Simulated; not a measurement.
System: SiO2, space group P6_322, 12 atoms in the cell.

```cif
data_structure
_symmetry_space_group_name_H-M 'P6_322'
_symmetry_Int_Tables_number 182
_cell_length_a 5.0361
_cell_length_b 5.0361
_cell_length_c 8.5651
_cell_angle_alpha 90.000
_cell_angle_beta 90.000
_cell_angle_gamma 120.000
_cell_volume 188.12
loop_
_atom_site_label
_atom_site_type_symbol
_atom_site_symmetry_multiplicity
_atom_site_Wyckoff_symbol
_atom_site_fract_x
_atom_site_fract_y
_atom_site_fract_z
_atom_site_occupancy
Si1 Si 4 f 0.66667 0.33333 0.93705 1
O1 O 6 g 0.00000 0.41331 0.00000 1
O2 O 2 c 0.66667 0.33333 0.75000 1
```

Computed with an electronic-structure code: DFT r2SCAN, scalar-relativistic, plane waves, PAW, no spin polarisation, 6×6×4 k mesh, Gaussian smearing of 0.02 eV.

What will the band structure look like? The path is Γ–M–K–Γ–A–L–H–A|L–M|H–K.

An insulator. The gap along this path is 6.17 eV, from the valence-band top between Γ and A to the conduction-band bottom at Γ; the smallest direct gap, between Γ and A, is only slightly larger at 6.22 eV. The top valence band spans 0.6 eV and the lowest conduction band 3.3 eV. The direct gaps are 7.18 eV at A, 6.24 eV at Γ and 9.39 eV at L.

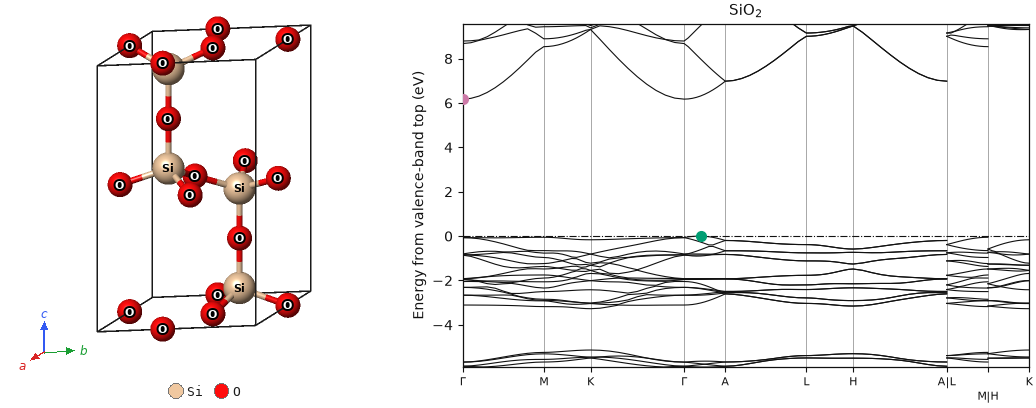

Band structure, beside the structure. Energies are counted from the top of the valence band.

The r2SCAN single point behind this (12 atoms in its input) needed 2 min on 2 threads of Arm Neoverse V1, with a peak memory of 1.3 GiB. Command: `dft run input.yaml --threads 2 --pin off --max-ram 5120MiB --backend cpu --events-out ev --progress --plain --runs-dir out`. The host was shared, and the program was a development build.
